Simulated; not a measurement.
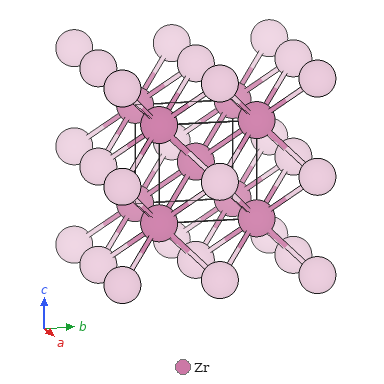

Ball-and-stick representation of a periodic structure, projected slightly off an axis. The lines enclose the conventional unit cell; boundary atoms appear with their images. Bonded neighbours in the next cells are drawn too, in fainter colours.

Zr, body-centred cubic (W type), space group Im-3m (No. 229), a = 3.575 Å, b = 3.575 Å, c = 3.575 Å, α = 90.00°, β = 90.00°, γ = 90.00°. The initial geometry was a structure as deposited in the Crystallography Open Database. Earlier steps of the study may have refined or changed the cell and positions. It went into a calculation with the program.

This one geometry was computed with an electronic-structure code (DFT, plane waves, PAW) at four levels of theory: PBE, PBEsol, r2SCAN and PBE with spin-orbit coupling.

Question: Which level gives the highest pressure at this volume, and what does that say about its equilibrium volume?

Answer: Highest: r2SCAN (0.5 GPa), which points to the largest equilibrium volume. Lowest, with the smallest volume: PBEsol (-3.9 GPa). Levels within 0.5 GPa of each other can't be told apart.

Question: How does the band gap change with the level of theory?

Answer: All levels give a metal.

Question: Collect the results in a table.

Answer:
| level | cutoff (eV) | k-mesh of the run's cell | gap (eV) | pressure (GPa) |
| --- | --- | --- | --- | --- |
| PBE | 420 | 16×16×16 | metal | 0.0 |
| PBEsol | 420 | 16×16×16 | metal | -3.9 |
| r2SCAN | 500 | 16×16×16 | metal | 0.5 |
| PBE with spin-orbit coupling | 420 | 16×16×16 | metal | 0.0 |

Gaps are taken on the k-mesh, the band path or extra points of each run.

Wall time of the runs: PBE single point, 12 s; PBEsol single point, 12 s; r2SCAN single point, 17 s; PBE single point with spin-orbit coupling, 23 s. They ran on one thread of Arm Neoverse V1. Launch command: `dft run input.yaml --threads 1 --pin off --max-ram 2560MiB --backend cpu --events-out ev --progress --plain --runs-dir out`. The times give a sense of scale, and aren't a controlled comparison. The hosts were shared, so the times are rough. The program was a development build.
